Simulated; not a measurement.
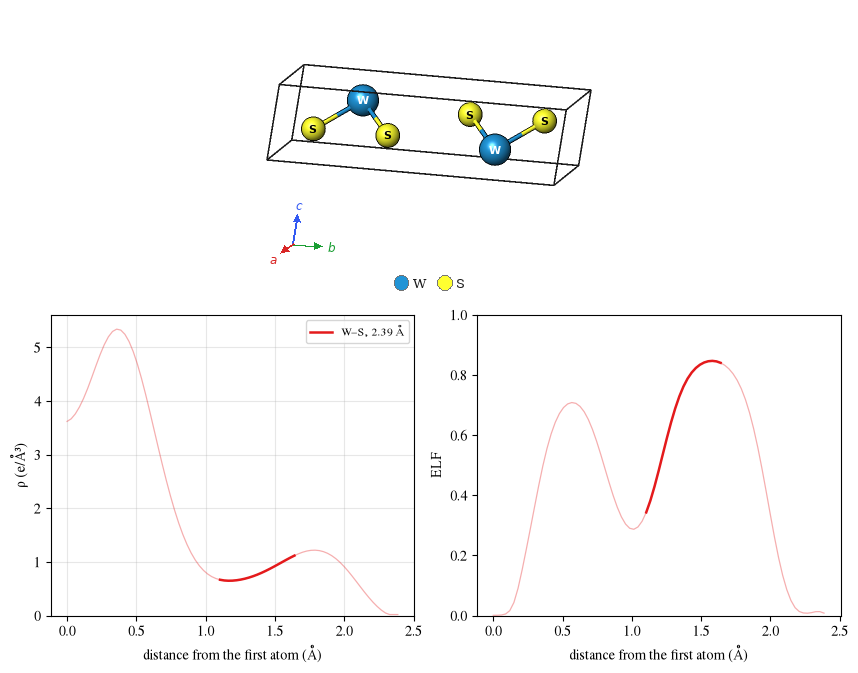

The picture shows: WS2. Valence electron density and electron localisation function along straight lines between neighbouring atoms. Thin, pale parts lie inside the atomic spheres. The structure is drawn too.

Space group P2₁/m (the run itself found P-1); a structure from a database of computed crystals, not necessarily the ambient phase; changed on purpose from its base cell (mode 4 frozen in at -0.136 Å, equal normal strain along x, y and z -0.0083); not relaxed (largest force 0.4 eV/Å); computed pressure about 5 GPa in this cell.

These are results of DFT PBE+D3(BJ), scalar-relativistic, plane waves, PAW, not measurements.

Core electrons are frozen (PAW), and the valence fields are smoothed inside the atomic spheres.

```yaml
crystal:
  lattice:
    - [-1.56394, 2.70883, 0.00000]
    - [0.00000, 0.00000, -12.04197]
    - [-1.56394, -2.70883, 0.00000]
  atoms:
    - { symbol: W, position: [0.37658, 0.25007, 0.70991] }
    - { symbol: W, position: [0.62342, 0.74993, 0.29009] }
    - { symbol: S, position: [0.29059, 0.87962, 0.62393] }
    - { symbol: S, position: [0.70940, 0.37976, 0.37606] }
    - { symbol: S, position: [0.29060, 0.62024, 0.62394] }
    - { symbol: S, position: [0.70941, 0.12038, 0.37607] }
```

What can be read from the curves?

Answer. W–S (2.39 Å): the density is about 0.65 e/Å³ at the midpoint; the ELF peaks at about 0.85 in the valence shell of S, 0.8 Å from its nucleus, and is about 0.50 at the midpoint.

Cost: the PBE+D3(BJ) single point behind this (6 atoms in its input) took 8.8 s on 2 threads of AMD EPYC 9R45 (Zen 5), with a peak memory of 0.9 GiB. The command was `dft run input.yaml --threads 2 --pin off --max-ram 4096MiB --backend cpu --events-out ev --progress --plain --runs-dir out`. The host was shared with other jobs. The program was a development build.
